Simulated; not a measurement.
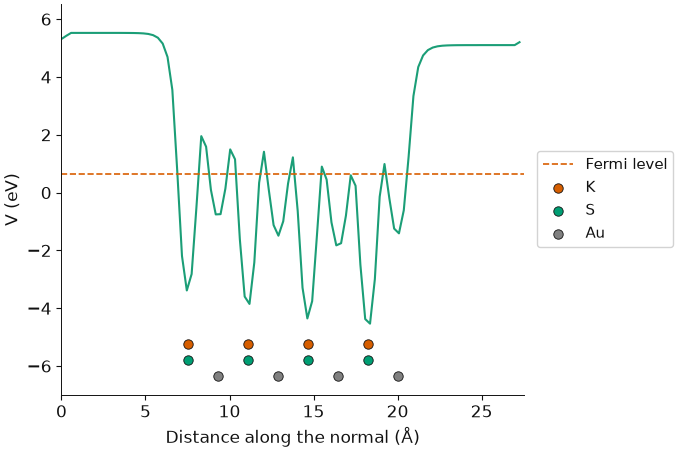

Plane-averaged electrostatic potential energy of an electron across the slab; circles at the bottom mark the heights of the atoms.

The material is a (001) slab cut from KAuS (Cmcm), ended by Au above and KS below, 12 atoms in the cell.

DFT LDA, scalar-relativistic, plane waves, PAW, no spin polarisation, 6×6×1 k mesh, 420 eV cutoff, Gaussian smearing of 0.05 eV.

Question: Read off the work function of each face.

Answer: The work function is 4.46 eV at the right face and 4.88 eV at the left.

Question: How thick are slab and vacuum?

Answer: The outermost atoms are 12.5 Å apart, which leaves 15.0 Å of vacuum in a cell 27.5 Å high.

Question: Do the two faces differ, and what does that say about the slab's dipole?

Answer: The vacuum level is 0.42 eV higher at the left than at the right, so the slab carries a dipole along its normal; the ramp in the vacuum, at or near the edge of the plot, is the dipole correction that keeps each side flat.

The atoms aren't at rest in this cell (largest force 1.3 eV/Å), so the relaxed material can differ. Spin-orbit coupling is left out, which matters for Au.

Cost: the LDA single point behind this (12 atoms in its input) needed 62 s on one thread (processor not recorded). The command was `dft run input.yaml --threads 1 --pin off --max-ram 3072MiB --backend cpu --events-out ev --progress --plain --runs-dir out`. The program was a development build.
